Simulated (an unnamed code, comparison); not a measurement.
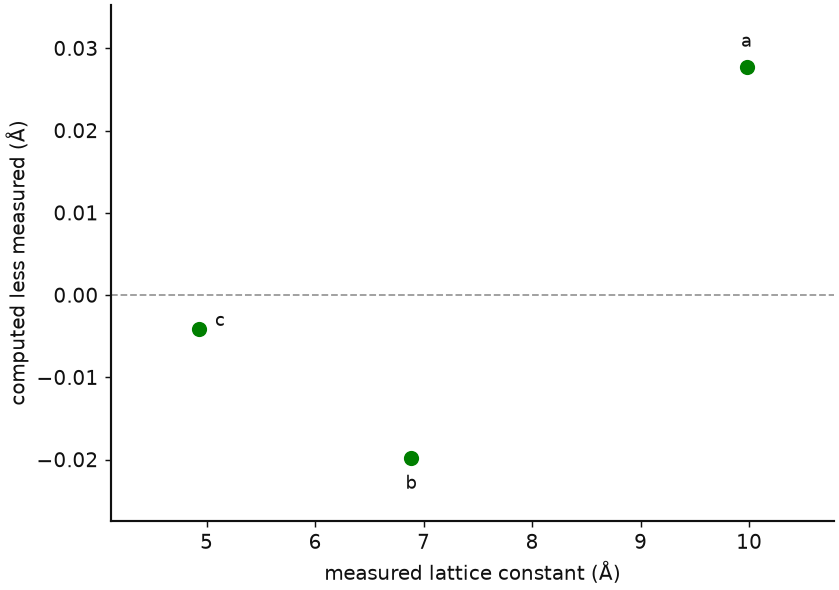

Figure. Comparison of calculated and measured values of the lattice constant for NaLi₂PO₄ (orthorhombic), space group Pnma (No. 62). The deviations are plotted against the measured values.

The measurement: powder XRD reference data; powder.

The mean deviation, computed less measured, is 0.00 Å and the mean absolute deviation 0.02 Å. The largest miss is that of a: 10.00 computed against 9.98 Å measured. The values, computed (measured): b 6.86 (6.88); a 10.00 (9.98); c 4.92 (4.93).

Computed with the unnamed code: density functional and related methods for the ideal system with static nuclei, beside a published experiment.

```
    setting   value
     method  PBEsol
wave cutoff  420 eV
     k mesh   4x4x6
```

Caveats: measured value quoted from an earlier experiment; about the measurement of b: literature value from powder diffraction file 80-2110, not the samples of this work; same lattice constant, normal to the mirror plane; Pmnb a is Pnma b, room-temperature reference against static cell; about the measurement of a: literature value from powder diffraction file 80-2110, not the samples of this work; same lattice constant, the longest axis; Pmnb b is Pnma a, reference pattern against static cell; about the measurement of c: literature value from powder diffraction file 80-2110, not the samples of this work; same lattice constant, the shortest axis, c in both settings; reference pattern against static cell.

Notes kept with the whole set of runs made for this paper; some concern runs or levels that aren't shown here:
- Plain PBE (with or without D3, U or spin-orbit coupling) is not among the levels shown.
- r2SCAN is not among the levels shown.

Time and hardware: 4 of the runs behind this (unnamed code; inputs of 32 atoms) needed 16 s to 6.3 min of wall time each, on 8 threads of Intel Xeon at 2.5 GHz (Skylake/Cascade Lake). Of these: PBEsol single point, 16 s; PBEsol cell relaxation, 4.9 min. Launch command: `dft run input.yaml --threads 8 --pin off --max-ram 22528MiB --backend cpu --events-out ev --progress --plain --runs-dir out`. The times give a sense of scale, and aren't a controlled comparison. The hosts were shared with other jobs. The unnamed code was a development build.
